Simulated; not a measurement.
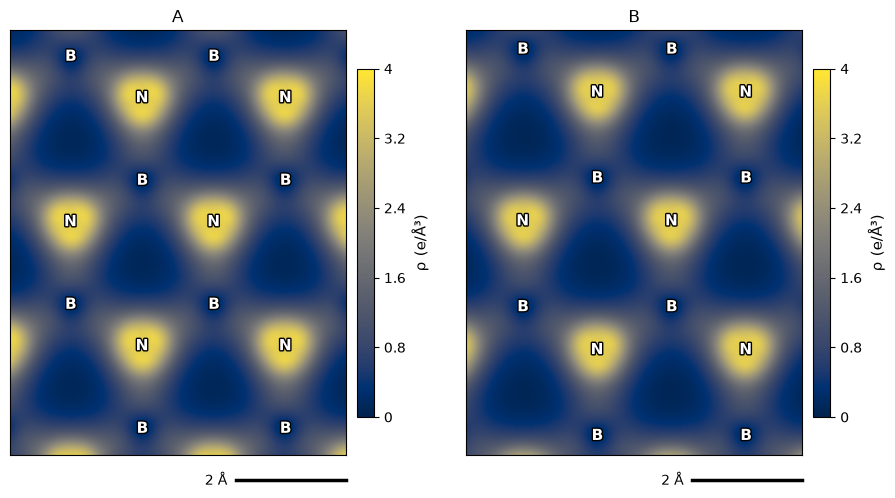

BN. The valence electron density of two cells that differ in size and shape, on the (001) plane of each (indices in the axes of the calculation cell), at one length scale and on one colour scale: B has 10.9 Å³ an atom and A 10.5.

All numbers below come from an electronic-structure code, DFT PBE+D3(BJ), scalar-relativistic, plane waves, PAW.

In a PAW calculation such maps are meaningful between the atoms, not at the nuclei.

**What changes from the larger cell to the smaller?**

From the larger cell to the smaller, the shortest B–N contact goes from 1.56 to 1.50 Å, and the density at its midpoint from 1.4 to 1.6 e/Å³; the pressure goes from −38 to −22 GPa; the Kohn–Sham gap goes from 3.9 eV to 4.2 eV.

Of two timed runs behind this (PBE+D3(BJ) single point), the shorter took 3.5 s of wall time and the longer 4.3 s, on 2 threads of Intel Xeon at 2.5 GHz (Skylake/Cascade Lake). Shared hosts; development build.
